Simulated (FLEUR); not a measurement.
# TiSe (P6_3/mmc) in FLEUR: single point with PBE

Aim: the single point of TiSe with PBE.

Program: FLEUR MaX-R8.1 (later development tree). These are calculated values, not measurements. Logs are shortened: lines on timing, memory, paths and dates and some standing lists are left out, and cuts for length are marked.

## Step 1: The crystal as given

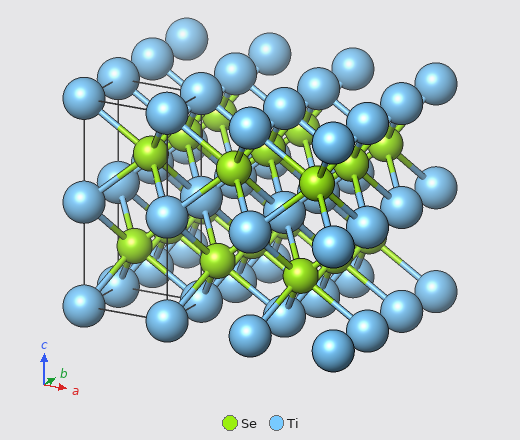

The structure, seen slightly off an axis (selenium green, titanium blue).

## Step 2: Single point, PBE

File inp.xml:

```xml
<?xml version="1.0" encoding="UTF-8" standalone="no"?>
<fleurInput fleurInputVersion="0.39">
   <comment>
      TiSe                                                                                                
   </comment>
   <calculationSetup>
      <cutoffs Kmax="3.93" Gmax="12.2" GmaxXC="12.2" numbands="0"/>
      <scfLoop itmax="60" minDistance="0.00001" maxIterBroyd="15" imix="Anderson" alpha="0.05" precondParam="0.0" spinf="2.0" sdNocoIR="T"/>
      <coreElectrons ctail="T" frcor="F" kcrel="0" coretail_lmax="0"/>
      <xcFunctional name="pbe" relativisticCorrections="F"/>
      <magnetism jspins="1"/>
      <soc l_soc="F" theta="0.0" phi="0.0" spav="F"/>
      <expertModes spex="0" secvar="F"/>
      <geometryOptimization l_f="T" forcealpha="1.0" forcemix="BFGS" epsdisp="0.0005" epsforce="0.0002"/>
      <ldaU l_linMix="F" mixParam="0.05" spinf="1.0"/>
   </calculationSetup>
   <cell>
      <bzIntegration valenceElectrons="56.0" mode="hist" fermiSmearingEnergy="0.00183747">
         <kPointListSelection listName="default-1"/>
         <!-- k-points included here -->
         <xi:include xmlns:xi="http://www.w3.org/2001/XInclude" href="kpts.xml"> </xi:include>
      </bzIntegration>
      <!-- symmetry operations included here -->
      <xi:include xmlns:xi="http://www.w3.org/2001/XInclude" href="sym.xml"> </xi:include>
      <bulkLattice scale="1.0">
         <bravaisMatrix>
            <row-1>    6.7255352774514003     0.0000000000000000     0.0000000000000000</row-1>
            <row-2>   -3.3627676387257002     5.8244844043802626     0.0000000000000000</row-2>
            <row-3>    0.0000000000000000     0.0000000000000000    11.7540964950119982</row-3>
         </bravaisMatrix>
      </bulkLattice>
   </cell>
   <atomSpecies>
      <species name="Selenium (Se)" element="Se" atomicNumber="34">
         <mtSphere radius="2.19" gridPoints="747" logIncrement="0.017"/>
         <atomicCutoffs lmax="9" lnonsphr="7"/>
         <electronConfig flipSpins="F">
            <coreConfig>(1s1/2) (2s1/2) (2p1/2) (2p3/2) (3s1/2) (3p1/2) (3p3/2)</coreConfig>
            <valenceConfig>(3d3/2) (3d5/2) (4s1/2) (4p1/2) (4p3/2)</valenceConfig>
            <stateOccupation state="(4p1/2)" spinUp="0.666667" spinDown="0.666667"/>
            <stateOccupation state="(4p3/2)" spinUp="1.333333" spinDown="1.333333"/>
         </electronConfig>
         <energyParameters s="4" p="4" d="4" f="4"/>
         <lo type="SCLO" l="2" n="3" eDeriv="0"/>
         <lo type="SCLO" l="0" n="4" eDeriv="2"/>
         <lo type="SCLO" l="1" n="4" eDeriv="2"/>
         <lo type="SCLO" l="3" n="4" eDeriv="2"/>
      </species>
      <species name="Titanium (Ti)" element="Ti" atomicNumber="22">
         <mtSphere radius="2.19" gridPoints="747" logIncrement="0.016"/>
         <atomicCutoffs lmax="9" lnonsphr="7"/>
         <electronConfig flipSpins="F">
            <coreConfig>(1s1/2) (2s1/2) (2p1/2) (2p3/2)</coreConfig>
            <valenceConfig>(3s1/2) (3p1/2) (3p3/2) (4s1/2) (3d3/2) (3d5/2)</valenceConfig>
            <stateOccupation state="(3d3/2)" spinUp="0.400000" spinDown="0.400000"/>
            <stateOccupation state="(3d5/2)" spinUp="0.600000" spinDown="0.600000"/>
         </electronConfig>
         <energyParameters s="4" p="4" d="3" f="4"/>
         <lo type="SCLO" l="0" n="3" eDeriv="0"/>
         <lo type="SCLO" l="1" n="3" eDeriv="0"/>
         <lo type="SCLO" l="1" n="3" eDeriv="1"/>
         <lo type="SCLO" l="2" n="3" eDeriv="2"/>
         <lo type="SCLO" l="3" n="4" eDeriv="2"/>
      </species>
   </atomSpecies>
   <atomGroups>
      <atomGroup species="Selenium (Se)">
         <relPos label="                   1">-1.000/3.000 1.000/3.000 -1.000/4.000</relPos>
         <relPos label="                   2">1.000/3.000 -1.000/3.000 1.000/4.000</relPos>
         <force calculate="T" relaxXYZ="TTT"/>
      </atomGroup>
      <atomGroup species="Titanium (Ti)">
         <relPos label="                   3">.0000000000 .0000000000 1.000/2.000</relPos>
         <relPos label="                   4">.0000000000 .0000000000 .0000000000</relPos>
         <force calculate="T" relaxXYZ="TTT"/>
      </atomGroup>
   </atomGroups>
   <output dos="F" band="F" slice="F">
      <checks vchk="F" cdinf="F"/>
      <bandDOS minEnergy="-.5*Htr" maxEnergy="0.5*Htr" sigma="0.015" storeEVData="T"/>
      <vacuumDOS vacdos="F" integ="F" star="F" nstars="0" locx1="0.0" locy1="0.0" locx2="0.0" locy2="0.0" nstm="0" tworkf="0.0"/>
      <unfoldingBand unfoldBand="F" supercellX="1" supercellY="1" supercellZ="1"/>
      <plotting iplot="0" polar="F">
         <plot TwoD="T" vec1="  1.0  0.0  0.0" vec2="  0.0  1.0  0.0" vec3="  0.0  0.0  1.0" zero="  0.0  0.0  0.0" file="plot"/>
      </plotting>
      <chargeDensitySlicing numkpt="0" minEigenval="0.0" maxEigenval="0.0" nnne="0" pallst="F"/>
      <specialOutput eonly="F"/>
      <moessbauerParams electricFieldGradient="T" isomerShift="T" coreHyperfine="T" valenceHyperfine="T"/>
      <magneticCircularDichroism mcd="F" energyLo="-10.0" energyUp="0.0"/>
   </output>
  <!-- We include the file relax.xml here to enable relaxations (see documentation) -->
  <xi:include xmlns:xi="http://www.w3.org/2001/XInclude" href="relax.xml"> <xi:fallback/> </xi:include>
</fleurInput>
```

File crystal.txt:

```
TiSe
&input cartesian=F /
3.5590000000  0.0000000000  0.0000000000
-1.7795000000  3.0821844121  0.0000000000
0.0000000000  0.0000000000  6.2200000000
1.8897261246
1.0 1.0 1.0

4
34 0.6666666667  0.3333333333  0.7500000000
34 0.3333333333  0.6666666667  0.2500000000
22 0.0000000000  0.0000000000  0.5000000000
22 0.0000000000  0.0000000000  0.0000000000

&kpt div1=9 div2=9 div3=5 gamma=T /
```

Potentials or basis: all-electron, FLAPW.

Command:

```sh
> inpgen -f crystal.txt -profile fastHighL
> # inp.xml edited to the form shown
> fleur_MPI
```

What it wrote:

```text
Welcome to FLEUR        (www.flapw.de)
      MaX-Release 8.1          (www.max-centre.eu)

 ========== k-point set info ==========
 Selected k-point list: default-1
 k-point list type: mesh
 9 x 9 x 5
 Number of k points: 36

 ------------Calculation Setup---------------------------
 Number of MPI-tasks      :            1
 Number of PE/node        :            1
 Number of OMP-threads    :            1
 Most efficient MPI parallelization for:
           1           2           3           4           6           9          12          18          36
 Additional eigenvalue parallelization possible
 Number of basis functions:          653
 Approximate size of matrices (H+S) per k-point:         0.006 GB
 --------------------------------------------------------
 Iteration:     1   Distance:       5.13357281 me/bohr^3
 Iteration:     2   Distance:       4.80647367 me/bohr^3
 Iteration:     3   Distance:       1.78390435 me/bohr^3
 Iteration:     4   Distance:       0.87403266 me/bohr^3
 Iteration:     5   Distance:       0.72396787 me/bohr^3
 Iteration:     6   Distance:       0.17782475 me/bohr^3
 Iteration:     7   Distance:       0.16047428 me/bohr^3
 Iteration:     8   Distance:       0.06207254 me/bohr^3
 Iteration:     9   Distance:       0.00970624 me/bohr^3
 Iteration:    10   Distance:       0.01076755 me/bohr^3
 Iteration:    11   Distance:       0.00203580 me/bohr^3
 Iteration:    12   Distance:       0.00156259 me/bohr^3
 Iteration:    13   Distance:       0.00015198 me/bohr^3
 Iteration:    14   Distance:       0.00003730 me/bohr^3
 Iteration:    15   Distance:       0.00002797 me/bohr^3
 Iteration:    16   Distance:       0.00002498 me/bohr^3
 Iteration:    17   Distance:       0.00001204 me/bohr^3
 Iteration:    18   Distance:       0.00000414 me/bohr^3

 ********************************************************************
 Run finished successfully
 Stop message:
   Structural relaxation: Done
 ********************************************************************
```

It took 2.5 min on 1 thread of Arm Neoverse V1, shared host; peak memory 0.07 GiB.

What came out:

```
Free energy                                           : -178731.4965 eV
Band gap on the k mesh                                : none (metal or under the smearing width)
Valence electrons inside the program's atomic spheres : Se 14.02; Ti 9.99 (radii Se 2.19, Ti 2.19 bohr)
```

Levels at points of the mesh, in eV from the Fermi level:
| k point | band 25 | band 26 | band 27 | band 28 | band 29 | band 30 | band 31 | band 32 |
| --- | --- | --- | --- | --- | --- | --- | --- | --- |
| (0.00, 0.00, 0.00) | -1.90 | -1.70 | -1.70 | -0.46 | -0.46 | -0.43 | -0.43 | 1.17 |

Core levels (eV from the Fermi level):
```tsv
atom	levels
1 Se	1s1/2 -12496.6, 2s1/2 -1602.1, 2p1/2 -1436.7, 2p3/2 -1395.0, 3s1/2 -209.2, 3p1/2 -152.6, 3p3/2 -146.8
2 Se	1s1/2 -12496.6, 2s1/2 -1602.1, 2p1/2 -1436.7, 2p3/2 -1395.0, 3s1/2 -209.2, 3p1/2 -152.6, 3p3/2 -146.8
3 Ti	1s1/2 -4862.9, 2s1/2 -531.6, 2p1/2 -442.8, 2p3/2 -437.0
4 Ti	1s1/2 -4862.9, 2s1/2 -531.6, 2p1/2 -442.8, 2p3/2 -437.0
```

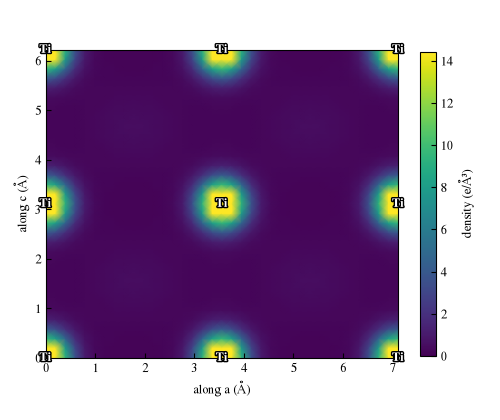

Electron density as the program wrote it (all-electron density) in the ac plane at y = 0.000 (fractional), which holds Ti.
